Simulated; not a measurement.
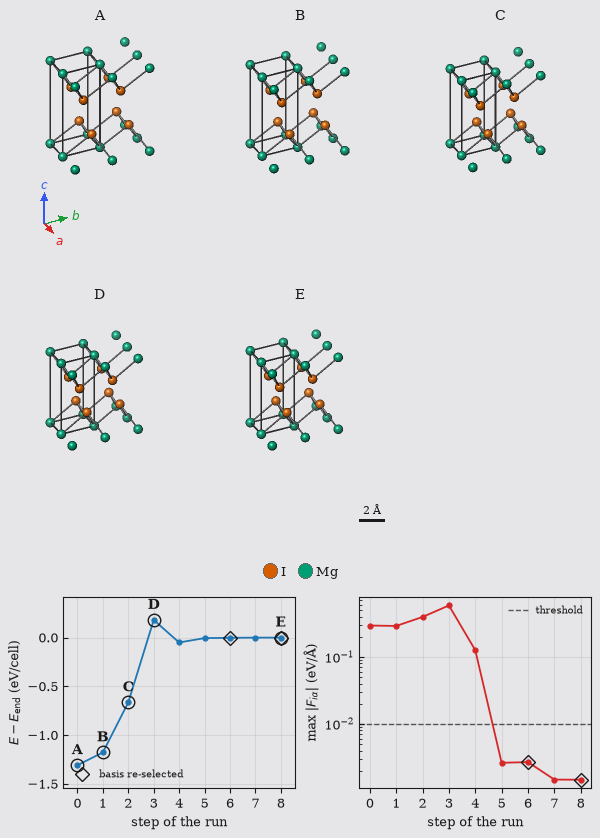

Frames of a relaxation of a crystal of MgI2 (set up in P-3m1), marked on the history of the run. The picture is a ball-and-stick view of the cell of the calculation, repeated 2 × 2 × 1 with one cell outlined, seen slightly off an axis.

The run lets cell and atoms move.

Theory: Kohn-Sham DFT of a periodic cell, PBEsol, built-in PAW.

Input
```yaml
crystal:
  lattice:
    - [4.14, 0.0, 0.0]
    - [-2.07, 3.5853451717, 0.0]
    - [0.0, 0.0, 6.88]
  atoms:
    - { symbol: I, position: [0.6666666667, 0.3333333333, 0.75] }
    - { symbol: I, position: [0.3333333333, 0.6666666667, 0.25] }
    - { symbol: Mg, position: [0.0, 0.0, 0.0] }
hamiltonian:
  xc: pbesol
  pseudopotentials: { kind: paw }
kpoints:
  mp_grid: { grid: [8, 8, 4] }
scf:
  occupations: { method: fermi_dirac, width: 0.05 }
output:
  forces: true
  stress: true
  eigenvalues: true
  write_density: true
  write_potential: true
  elf: true
  volumetric_format: npy
relax:
  f_tol: 0.01
  max_steps: 40
  cell: { stress_tol: 0.05, p_target: 20.0 }
```

Launched with:
```bash
dft run input.yaml --threads 2 --pin off --max-ram 5632MiB --backend cpu --events-out ev --progress --plain --runs-dir out
```

### What happens along the run?

The largest moves relative to the cell, 0.17 Å, are those of I atoms. Mg stays in place. The volume changes by −32.2 %, with a = b 4.140 → 3.663 Å (−11.5 %), c 6.880 → 5.961 Å (−13.4 %). Some distances before and after: I–I 4.189 → 3.387 Å, I–Mg 2.945 → 2.687 Å. Bond angles that change, for instance: I–Mg–I 90.7° → 94.1°, Mg–I–Mg 89.3° → 85.9°, I–Mg–I 89.3° → 85.9°. The space group stays P-3m1 (No. 164). Over 6 accepted moves (8 points after the start) the energy rises by 1.308 eV per cell of the calculation. With the target pressure of 20 GPa, the enthalpy E + pV changes by −2.794 eV per cell of the calculation. Largest force component: 0.29 eV/Å at the start, 0.0015 eV/Å at the end. Pressure: −0.81 GPa at the start and 20.00 GPa at the end. The SCF was repeated twice at an unchanged geometry on a basis and grid sized afresh for the cell, which shifted the energy by 2.7 meV per cell of the calculation at most. Cost: 25 s on 2 threads of Arm Neoverse V1, with other jobs on the host, peak memory 0.42 GiB. From step 0 to 1: I atoms move most (0.02 Å), volume −13.7 %, energy +0.131 eV per cell of the calculation. From step 1 to 2: I atoms move most (0.08 Å), volume −13.3 %, energy +0.513 eV per cell of the calculation. From step 2 to 3: I atoms move most (0.11 Å), volume −10.9 %, energy +0.845 eV per cell of the calculation. From step 3 to 8: I atoms move most (0.04 Å), volume +1.8 %, energy −0.181 eV per cell of the calculation.

```tsv
step	E − E(0), meV/atom	largest force component, eV/Å	pressure, GPa	volume, Å³/atom	note
0	0.00	0.2947	-0.81	34.041	
1	43.74	0.2904	4.52	29.374	
2	214.69	0.3959	12.11	25.459	
3	496.40	0.5877	21.50	22.681	
4	419.51	0.1263	19.58	23.217	
5	434.49	0.0026	20.00	23.091	
6	435.39	0.0027	19.97	23.091	same geometry, new basis
7	436.14	0.0015	20.00	23.085	
8	436.14	0.0015	20.00	23.085	same geometry, new basis
```

Limits of the set-up: layers or molecules are held without a dispersion correction, so any spacing between them is unreliable.
